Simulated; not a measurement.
System: ZrAl3.

```
CELL_PARAMETERS angstrom
3.95491 0.00000 0.00000
0.00000 3.95491 0.00000
0.00000 0.00000 17.03509
ATOMIC_POSITIONS crystal
Zr 0.00000 0.00000 0.11860
Zr 0.50000 0.50000 0.61860
Zr 0.50000 0.50000 0.38140
Zr 0.00000 0.00000 0.88140
Al 0.00000 0.50000 0.00000
Al 0.50000 0.00000 0.50000
Al 0.50000 0.00000 0.00000
Al 0.00000 0.50000 0.50000
Al 0.00000 0.50000 0.25000
Al 0.50000 0.00000 0.75000
Al 0.50000 0.00000 0.25000
Al 0.00000 0.50000 0.75000
Al 0.00000 0.00000 0.37452
Al 0.50000 0.50000 0.87452
Al 0.50000 0.50000 0.12548
Al 0.00000 0.00000 0.62548
```

Space group I4/mmm.

The calculation used DFT LDA, scalar-relativistic, plane waves, PAW.

Question: What will maps of the valence pseudo-density and electron localisation function show?

Answer: Zr–Al (2.83 Å): the density is about 0.23 e/Å³ at the midpoint; the ELF peaks at about 0.55 in the valence shell of Al, 1.0 Å from its nucleus, and is about 0.25 at the midpoint; no localised pair shows between them.
Al–Al (2.91 Å): ρ is about 0.21 e/Å³ halfway; the ELF peaks at about 0.65 between the atoms.
Zr–Al (2.99 Å): ρ at the midpoint is about 0.2 e/Å³; the ELF peaks at about 0.65 in the valence shell of Al, 1.0 Å from its nucleus, and is about 0.30 at the midpoint.

Question: Does the calculation give a band gap?

Answer: It has no gap at the Fermi level at this level of theory.

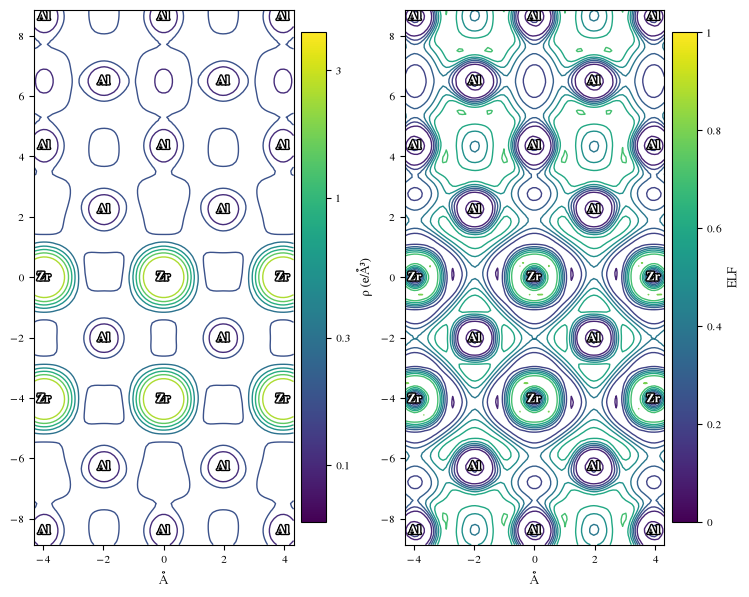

Computed valence pseudo-density and electron localisation function on the (100) plane of the conventional cell, in this order. 

Core electrons are frozen (PAW), and the valence fields are smoothed inside the atomic spheres.

Run time: the LDA cell relaxation behind this (8 atoms in its input) took 5.2 min of wall time on 2 threads of Intel Xeon at 2.5 GHz (Skylake/Cascade Lake), with a peak memory of 0.81 GiB. Command: `dft run input.yaml --threads 2 --pin off --max-ram 5120MiB --backend cpu --events-out ev --progress --plain --runs-dir out`. The host was shared, so the time is rough. The program was a development build.
